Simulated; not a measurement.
## Electronic structure of K₂PaF₇ in real space

```
CELL_PARAMETERS angstrom
13.76000 0.00000 0.00000
0.00000 6.74200 0.00000
-4.69156 0.00000 6.65810
ATOMIC_POSITIONS crystal
K 0.32539 0.00739 0.25511
K 0.82539 0.50739 0.25511
K 0.17461 0.50739 0.24489
K 0.67461 0.00739 0.24489
K 0.17461 0.49261 0.74489
K 0.67461 0.99261 0.74489
K 0.32539 0.99261 0.75511
K 0.82539 0.49261 0.75511
Pa 0.00000 0.02440 0.25000
Pa 0.50000 0.52440 0.25000
Pa 0.00000 0.97560 0.75000
Pa 0.50000 0.47560 0.75000
F 0.00000 0.35223 0.25000
F 0.50000 0.85223 0.25000
F 0.00000 0.64777 0.75000
F 0.50000 0.14777 0.75000
F 0.07635 0.13634 0.56697
F 0.57635 0.63634 0.56697
F 0.42365 0.63634 0.93303
F 0.92365 0.13634 0.93303
F 0.42365 0.36366 0.43303
F 0.92365 0.86366 0.43303
F 0.07635 0.86366 0.06697
F 0.57635 0.36366 0.06697
F 0.38666 0.27613 0.06702
F 0.88666 0.77613 0.06702
F 0.11334 0.77613 0.43298
F 0.61334 0.27613 0.43298
F 0.11334 0.22387 0.93298
F 0.61334 0.72387 0.93298
F 0.38666 0.72387 0.56702
F 0.88666 0.22387 0.56702
F 0.32196 0.61614 0.14648
F 0.82196 0.11614 0.14648
F 0.17804 0.11614 0.35352
F 0.67804 0.61614 0.35352
F 0.17804 0.88386 0.85352
F 0.67804 0.38386 0.85352
F 0.32196 0.38386 0.64648
F 0.82196 0.88386 0.64648
```

Space group C2/c.

Computed with DFT, PBE, plane-wave PAW, default files, scalar-relativistic.

Core electrons are frozen (PAW), and the valence fields are smoothed inside the atomic spheres.

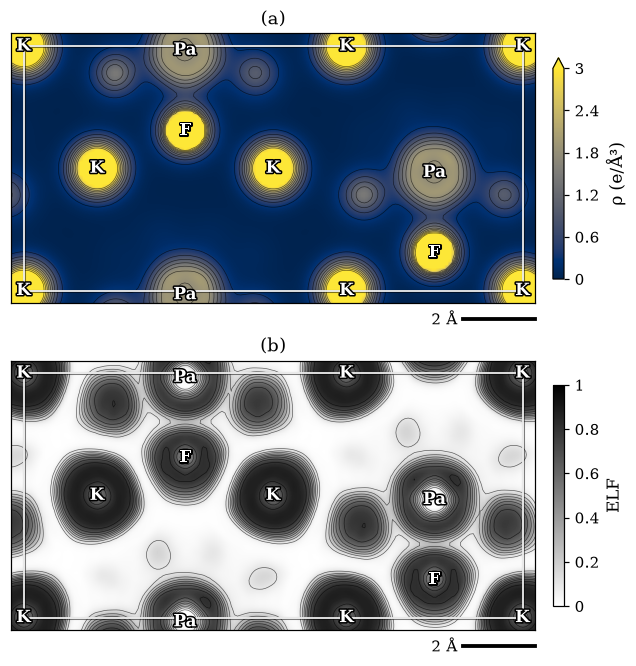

Figure 1. (a) valence charge density (pseudo); (b) ELF on the (001) plane of the conventional cell.

### Read the bonding off the picture.

- Atoms in the plane: K, Pa and F.
- Atoms just off the plane (F, 0.7 Å away) can leave unmarked features too.
- K–F (2.64 Å): the density is about 0.12 e/Å³ at the midpoint; the ELF is about 0 at the midpoint; a closed-shell, largely ionic contact.
- Between the atoms the lowest density in this plane is 0.01 e/Å³.
- The features right at K and Pa lie inside the PAW spheres, where the map follows smoothed inner orbitals and isn't to be read closely.

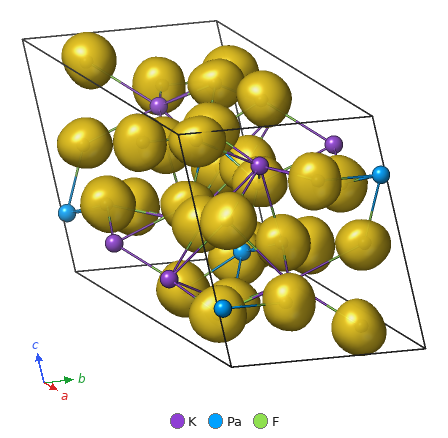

Figure 2. Isosurface of the ELF at 0.6 (yellow), seen slightly off an axis. Only the valence region is drawn (cores and ρ < 0.01 e/Å³ removed). Sticks mark near contacts.

### Describe the localisation domains.

At this value the surface marks out 28 regions wrapped around F (the valence shell of each), counted in one cell of 40 atoms. Any copies at cell faces, edges or corners count once.


Pa–F (2.17 Å): the ELF is about 0.40 at the midpoint and 0.30 at its lowest between the atoms; no localised pair shows between them.

### Does the calculation give a band gap?

It is gapped, with a Kohn–Sham gap of 4.1 eV on the k-point mesh (the band edges may lie off the mesh, which would make the gap smaller).

Time and hardware: a run of the calculation behind this (20 atoms in its input) took 90 s of wall time on one thread of Intel Xeon 6975P-C (Granite Rapids). The command was `dft run input.yaml --threads 1 --pin off --max-ram 3072MiB --backend cpu --events-out ev --progress --plain --runs-dir out`. The host was shared, and the program was a development build.
